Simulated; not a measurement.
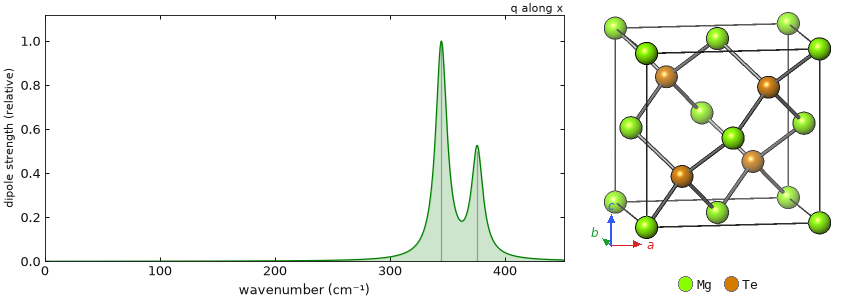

The figure shows the polar optical modes, transverse and longitudinal, approaching the zone centre along x for MgTe, space group F-43m (No. 216). Lines are broadened by Lorentzians of 12 cm⁻¹ full width; the spectrum is scaled to its strongest line. The conventional cell is drawn beside the plot.

Structure:
```cif
data_structure
_symmetry_space_group_name_H-M 'P 1'
_symmetry_Int_Tables_number 1
_cell_length_a 4.1466
_cell_length_b 4.1466
_cell_length_c 4.1466
_cell_angle_alpha 60.000
_cell_angle_beta 60.000
_cell_angle_gamma 60.000
_cell_volume 50.41
loop_
_atom_site_label
_atom_site_type_symbol
_atom_site_fract_x
_atom_site_fract_y
_atom_site_fract_z
_atom_site_occupancy
Mg1 Mg 0.00000 0.00000 0.00000 1
Te1 Te 0.75000 0.75000 0.75000 1
```

Calculation: optical phonons of an insulator on the approach to the zone centre along x, y and z with the field of polar modes, imaginary frequencies are negative; plane waves with PAW datasets. Level: LDA, no spin polarisation.

```csv
setting,value
wave cutoff,420 eV
k mesh,8×8×8
occupations,fixed
pressure,16 GPa
```

### Which of the stronger lines are transverse and which longitudinal?

The transverse (TO, twofold) lines lie at 344.7 and the longitudinal (LO) ones at 375.9 cm⁻¹, the same along x, y and z by the cubic symmetry.

The LDA phonon run behind this took 1.9 min on one thread (processor not recorded). The command was `dft run input.yaml --threads 1 --pin off --max-ram 1228MiB --backend cpu --events-out ev --progress --plain --runs-dir out`. The program was a development build.
